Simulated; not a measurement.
System: Si.

Input file:

```
crystal:
  lattice:
    - [-1.5309855651, 1.5309855651, 1.4909735506]
    - [1.5309855651, -1.5309855651, 1.4909735506]
    - [1.5309855651, 1.5309855651, -1.4909735506]
  atoms:
    - { symbol: Si, position: [0.0, 0.0, 0.0] }
basis:
  ecutwfc: 500
kpoints:
  mp_grid: { grid: [26, 26, 26] }
hamiltonian:
  xc: r2scan
scf:
  occupations: { method: gaussian, width: 0.15 }
output:
  forces: true
  stress: true
  eigenvalues: true
  write_density: true
  write_potential: true
  elf: true
  volumetric_format: npy
```

Launched as:

```sh
dft run input.yaml --threads 1 --pin off --max-ram 2560MiB --backend cpu --events-out ev --progress --plain --runs-dir out
```

Below, planes, directions and counts refer to the conventional cell (a = 3.06 Å, b = 3.06 Å, c = 2.98 Å, α = 90.00°, β = 90.00°, γ = 90.00°).

Space group I4/mmm; a cell that goes back to a database of computed crystals (as listed there, or changed since), not necessarily the ambient phase.

Method: DFT r2SCAN, scalar-relativistic, plane waves, PAW.

What can the converged valence pseudo-density and electron localisation function tell about the bonding?

Answer. Si–Si (2.63 Å): ρ is about 0.33 e/Å³ halfway; the ELF peaks at about 0.75 between the atoms.

Does the calculation give a band gap?

Answer. It is gapless in this calculation (a metal or semimetal).

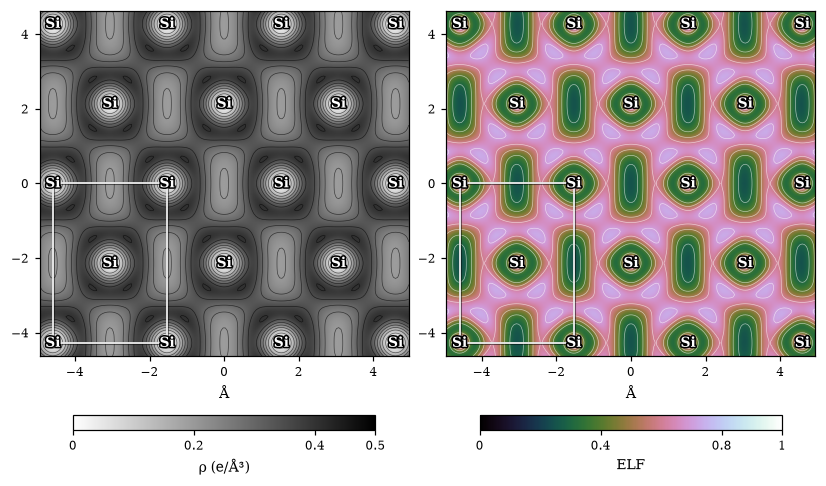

Computed valence pseudo-density and electron localisation function on the (011) plane of the conventional cell, in this order. 

In a PAW calculation such maps are meaningful between the atoms, not at the nuclei.

Cost: a run of the r2SCAN single point behind this took 8.7 s of wall time on one thread of Intel Xeon 6975P-C (Granite Rapids), with a peak memory of 0.52 GiB. The host was shared with other jobs. The program was a development build.
